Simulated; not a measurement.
**From Ag to Na**

System: Ag (R-3m, 3 atoms in the cell).
Method of the first run: DFT r2SCAN, scalar-relativistic, plane waves, PAW, no spin polarisation.
System of the second run: Na (R-3m, 3 atoms in the cell).

On the first run: The structure derives from a Materials Project entry. On the second run: The structure was made by swapping elements on the sites of another compound; it need not be a known phase. It belongs to a series of runs on one base structure; here: Ag -> Na on all its sites. Text and figures count atoms from 1; the logs count them from 0 in places.

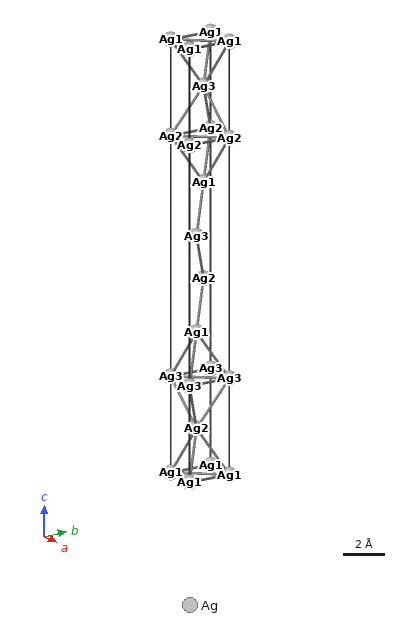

Figure 1. The structure (ball-and-stick view of the cell 3 times as large as that of the calculation, set on its symmetry axes, seen slightly off an axis; atoms are numbered from 1 in the order of the input). An atom can appear more than once, as a periodic image.

## The input, the first run
```yaml
crystal:
  lattice:
    - [1.4730471633, 0.8504641762, 7.20465]
    - [-1.4730471633, 0.8504641762, 7.20465]
    - [0.0, -1.7009283525, 7.20465]
  atoms:
    - { symbol: Ag, position: [0.0, 0.0, 0.0] }
    - { symbol: Ag, position: [0.777719, 0.777719, 0.777719] }
    - { symbol: Ag, position: [0.222281, 0.222281, 0.222281] }
basis:
  ecutwfc: 500
kpoints:
  mp_grid: { grid: [6, 6, 6] }
hamiltonian:
  xc: r2scan
scf:
  occupations: { method: gaussian, width: 0.1 }
output:
  forces: true
  stress: true
  eigenvalues: true
```

Command:
```bash
dft run input.yaml --threads 1 --pin off --max-ram 2560MiB --backend cpu --events-out ev --progress --plain --runs-dir out
```

Hardware: 1 thread of Arm Neoverse V1, 24 GiB of memory available, shared host.

## Output, shortened to warnings, some set-up lines, iterations and results (the first run)
```
Basis set: ecut = 500 eV, 1413 PW (Γ), FFT grids on a1−a3, a2−a3, a3, exchange–correlation on 96×96×216 points (64 copies of the dense FFT grid, shifted against one another)
Symmetry: 12 space group operations
k-points: 32 of 216
Initial density: superposition of atomic densities (neutral atoms: chi_scale 0, normalization atom), corrected by the library's trained network
[...]
SCF iter   1: F=—  HF=-22811.706044 eV  |F-HF|=—  |Δ(HF+E_count)|=         —  Δρ=1.16e-2  dr2=7.27e-2  dr2_τ=1.51e-3  ethr=1.77e-3  ⟨swp⟩=5.8  Hψ=3879  notcnv=0  defer=12
SCF iter   2: F=—  HF=-22811.691295 eV  |F-HF|=—  |Δ(HF+E_count)|=   1.47e-2  Δρ=5.65e-3  dr2=1.31e-2  dr2_τ=1.56e-3  ethr=1.28e-4  ⟨swp⟩=1.8  Hψ=1691  notcnv=0  defer=13
SCF iter   3: F=—  HF=-22811.691748 eV  |F-HF|=—  |Δ(HF+E_count)|=   4.53e-4  Δρ=2.06e-3  dr2=2.09e-3  dr2_τ=7.28e-5  ethr=2.30e-5  ⟨swp⟩=1.0  Hψ=1084  notcnv=0  defer=13
SCF iter   4: F=—  HF=-22811.691933 eV  |F-HF|=—  |Δ(HF+E_count)|=   1.84e-4  Δρ=5.22e-4  dr2=7.73e-5  dr2_τ=9.18e-6  ethr=3.67e-6  ⟨swp⟩=2.0  Hψ=1548  notcnv=0  defer=13
SCF iter   5: F=—  HF=-22811.692027 eV  |F-HF|=—  |Δ(HF+E_count)|=   9.40e-5  Δρ=1.06e-4  dr2=6.40e-6  dr2_τ=3.31e-7  ethr=1.36e-7  ⟨swp⟩=2.1  Hψ=1692  notcnv=0  defer=13
SCF iter   6: F=—  HF=-22811.692038 eV  |F-HF|=—  |Δ(HF+E_count)|=   1.18e-5  Δρ=3.75e-5  dr2=8.66e-7  dr2_τ=3.21e-8  ethr=1.12e-8  ⟨swp⟩=2.0  Hψ=1606  notcnv=0  defer=13
SCF iter   7: F=—  HF=-22811.692039 eV  |F-HF|=—  |Δ(HF+E_count)|=   8.00e-7  Δρ=1.70e-5  dr2=1.34e-7  dr2_τ=9.40e-9  ethr=1.52e-9  ⟨swp⟩=2.0  Hψ=1606  notcnv=0  defer=13
SCF iter   8: F=-22811.692039 eV  HF=-22811.692039 eV  |F-HF|=5.09e-9  |Δ(HF+E_count)|=   1.40e-7  Δρ=6.35e-6  dr2=2.28e-8  dr2_τ=5.76e-10  ethr=1.75e-10  ⟨swp⟩=8.2  Hψ=4335  …
SCF 1 converged in 8 iterations: F = -22811.692039 eV  dr2 = 2.28e-8
SCF converged after 8 iterations
Free energy (F): -22811.692039 eV
Harris-Foulkes:  -22811.692039 eV  (|F-HF|=5.09e-9)
Internal energy: -22811.687132 eV  (E = F + TS)
E sigma→0 (E₀):  -22811.689586 eV
Entropy (-TS):   -0.004907 eV (-1.636 meV/atom)
Fermi energy:    16.067367 eV
--- Per-component energies (eV) ---
  E_band       = -824.010707
  E_kinetic    = 1583.145654
  E_local      = -6863.249189  (includes V_loc(G=0)·N_el)
  E_nonlocal   = 244.493549
  E_hartree    = 3112.572452
  E_xc         = -534.353606
  E_vxc        = -787.274795  (∫ρ·V_xc dr)
  E_paw        = -11767.788340  (= ΣΔE_a)
  E_vpaw       = -1283.024041  (= ΣTr[D̂ρ^β])
  E_aug_tail   = 0.000159  (compensation charges beyond the density's cutoff)
  E_vtau       = 56.741124  (kinetic-family band-sum trace: ∫τ·v_τ [+ j·A + Jᵃ·Aᵃ] dr)
  E_ewald      = -8584.979879
  E_core_change = -1.527932  (= ΣΔE_core)
  E_smearing   = -0.004907  (= −TS)
  E_closure    = 0.000000  (closes the sum)
  Σ components = -22811.692039   (vs F -22811.692039, Δ=0.00e0)
--- Forces (eV/Å), atoms counted from 1 ---
  atom   1  Ag    -0.00000000     0.00000000     0.00000000
  atom   2  Ag     0.00000000    -0.00000000     0.00567962
  atom   3  Ag    -0.00000000     0.00000000    -0.00567962
  max |Σ_I F_I| component: 2.31e-18 eV/Å
--- Stress (GPa, compression-positive) ---
       -2.700543      -0.000000       0.000000
       -0.000000      -2.700543       0.000000
       -0.000000       0.000000      -3.635958
  P = ⅓ Tr σ = -3.0123 GPa (-30.123 kbar)
```

The input of the second run differs as follows (lines with − go, lines with + come):
```diff
-    - [1.4730471633, 0.8504641762, 7.20465]
-    - [-1.4730471633, 0.8504641762, 7.20465]
-    - [0.0, -1.7009283525, 7.20465]
+    - [1.5941888898, 0.9204053847, 7.8013550441]
+    - [-1.5941888898, 0.9204053847, 7.8013550441]
+    - [0.0, -1.8408107694, 7.8013550441]
-    - { symbol: Ag, position: [0.0, 0.0, 0.0] }
-    - { symbol: Ag, position: [0.777719, 0.777719, 0.777719] }
-    - { symbol: Ag, position: [0.222281, 0.222281, 0.222281] }
+    - { symbol: Na, position: [0.0, 0.0, 0.0] }
+    - { symbol: Na, position: [0.7777116989, 0.7777116989, 0.7777116989] }
+    - { symbol: Na, position: [0.2222883011, 0.2222883011, 0.2222883011] }
```

How does the second run compare with the first run?

The total energies belong to different systems, so their difference says nothing on which is more stable or more accurate. The pressure goes from −3.01 to 9.58 GPa. The volume per atom goes from 18.05 to 22.89 Å³. The SCF takes 7 iterations against 8. The plane waves at Γ go from 1413 to 1727.

## Output, shortened to warnings, some set-up lines, iterations and results (the second run)
```
Basis set: ecut = 500 eV, 1727 PW (Γ), FFT grids on a1−a3, a2−a3, a3, exchange–correlation on 96×96×240 points (64 copies of the dense FFT grid, shifted against one another)
Symmetry: 12 space group operations
k-points: 32 of 216
Initial density: superposition of atomic densities (neutral atoms: chi_scale 0, normalization atom), corrected by the library's trained network
[...]
SCF iter   1: F=—  HF=-4464.931981 eV  |F-HF|=—  |Δ(HF+E_count)|=         —  Δρ=8.89e-3  dr2=2.33e-2  dr2_τ=8.90e-4  ethr=1.77e-3  ⟨swp⟩=4.6  Hψ=2514  notcnv=0
SCF iter   2: F=—  HF=-4464.925646 eV  |F-HF|=—  |Δ(HF+E_count)|=   6.33e-3  Δρ=1.88e-3  dr2=1.20e-3  dr2_τ=6.44e-4  ethr=8.64e-5  ⟨swp⟩=2.0  Hψ=1397  notcnv=0  defer=11
SCF iter   3: F=—  HF=-4464.926546 eV  |F-HF|=—  |Δ(HF+E_count)|=   9.00e-4  Δρ=7.04e-4  dr2=2.12e-3  dr2_τ=2.50e-5  ethr=4.44e-6  ⟨swp⟩=2.0  Hψ=1002  notcnv=0  defer=11
SCF iter   4: F=—  HF=-4464.926331 eV  |F-HF|=—  |Δ(HF+E_count)|=   2.15e-4  Δρ=4.21e-4  dr2=1.82e-4  dr2_τ=1.43e-5  ethr=4.44e-6  ⟨swp⟩=1.1  Hψ=567  notcnv=0  defer=11
SCF iter   5: F=—  HF=-4464.926386 eV  |F-HF|=—  |Δ(HF+E_count)|=   5.57e-5  Δρ=8.24e-5  dr2=5.20e-6  dr2_τ=5.11e-7  ethr=6.73e-7  ⟨swp⟩=1.0  Hψ=565  notcnv=0  defer=11
SCF iter   6: F=—  HF=-4464.926390 eV  |F-HF|=—  |Δ(HF+E_count)|=   3.64e-6  Δρ=8.23e-6  dr2=2.04e-8  dr2_τ=9.43e-9  ethr=3.70e-10  ⟨swp⟩=4.7  Hψ=2391  notcnv=0
SCF iter   7: F=-4464.926390 eV  HF=-4464.926390 eV  |F-HF|=4.52e-10  |Δ(HF+E_count)|=   2.24e-8  Δρ=4.36e-7  dr2=5.62e-10  dr2_τ=3.09e-11  ethr=7.54e-11  ⟨swp⟩=1.4  Hψ=1707  …
SCF 1 converged in 7 iterations: F = -4464.926390 eV  dr2 = 5.62e-10
SCF converged after 7 iterations
Free energy (F): -4464.926390 eV
Harris-Foulkes:  -4464.926390 eV  (|F-HF|=4.52e-10)
Internal energy: -4464.922227 eV  (E = F + TS)
E sigma→0 (E₀):  -4464.924309 eV
Entropy (-TS):   -0.004163 eV (-1.388 meV/atom)
Fermi energy:    4.359911 eV
--- Per-component energies (eV) ---
  E_band       = -681.858694
  E_kinetic    = 364.768979
  E_local      = -3885.478352  (includes V_loc(G=0)·N_el)
  E_nonlocal   = 349.261891
  E_hartree    = 1398.917436
  E_xc         = -109.728126
  E_vxc        = -164.286919  (∫ρ·V_xc dr)
  E_paw        = -803.011244  (= ΣΔE_a)
  E_vpaw       = -158.042693  (= ΣTr[D̂ρ^β])
  E_aug_tail   = -0.000003  (compensation charges beyond the density's cutoff)
  E_vtau       = 14.083594  (kinetic-family band-sum trace: ∫τ·v_τ [+ j·A + Jᵃ·Aᵃ] dr)
  E_ewald      = -1779.574008
  E_core_change = -0.078802  (= ΣΔE_core)
  E_smearing   = -0.004163  (= −TS)
  E_closure    = -0.000000  (closes the sum)
  Σ components = -4464.926390   (vs F -4464.926390, Δ=0.00e0)
--- Forces (eV/Å), atoms counted from 1 ---
  atom   1  Na     0.00000000     0.00000000     0.00000000
  atom   2  Na     0.00000000    -0.00000000     0.00503458
  atom   3  Na     0.00000000     0.00000000    -0.00503458
  max |Σ_I F_I| component: 5.34e-32 eV/Å
--- Stress (GPa, compression-positive) ---
        9.794491       0.000000       0.000000
        0.000000       9.794491      -0.000000
        0.000000      -0.000000       9.160506
  P = ⅓ Tr σ = 9.5832 GPa (95.832 kbar)
```

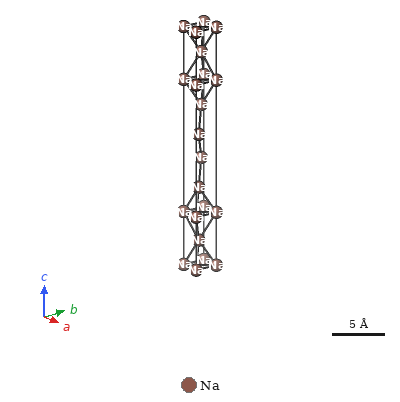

Figure 2. The input structure of the second run (ball-and-stick view of the cell 3 times as large as that of the calculation, set on its symmetry axes, seen slightly off an axis). An atom can appear more than once, as a periodic image.

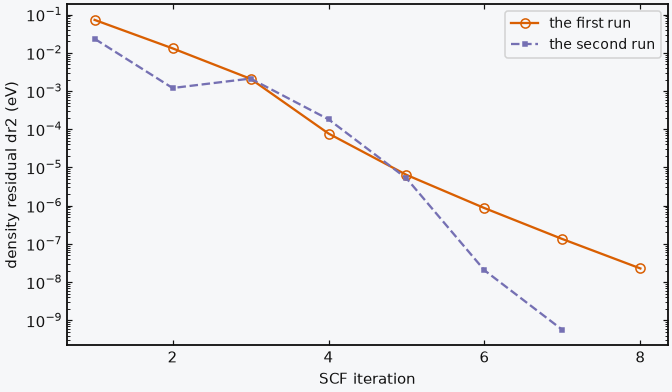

Figure 3. Convergence of the two runs: density residual dr2 against the SCF iteration. The first run takes 8 iterations in all, and the second run takes 7.

## The two runs side by side

| quantity | the first run | the second run |
| --- | --- | --- |
| outcome | converged | converged |
| free energy per atom (eV) | −7603.8973 | −1488.3088 |
| energy per atom, smearing taken to zero (eV) | −7603.8965 | −1488.3081 |
| gap on the mesh (eV) | 0.00 | 0.00 |
| pressure (GPa) | −3.01 | 9.58 |
| volume per atom (Å³) | 18.05 | 22.89 |
| largest force (eV/Å) | 0.006 | 0.005 |
| SCF iterations | 8 | 7 |
| irreducible k-points | 32 | 32 |
| plane waves at Γ | 1413 | 1727 |
| wall time (shared host) | 7.6 s | 5.5 s |

For the second run: The cell is under a pressure of 9.6 GPa at this level, so it is not at its volume of zero pressure.
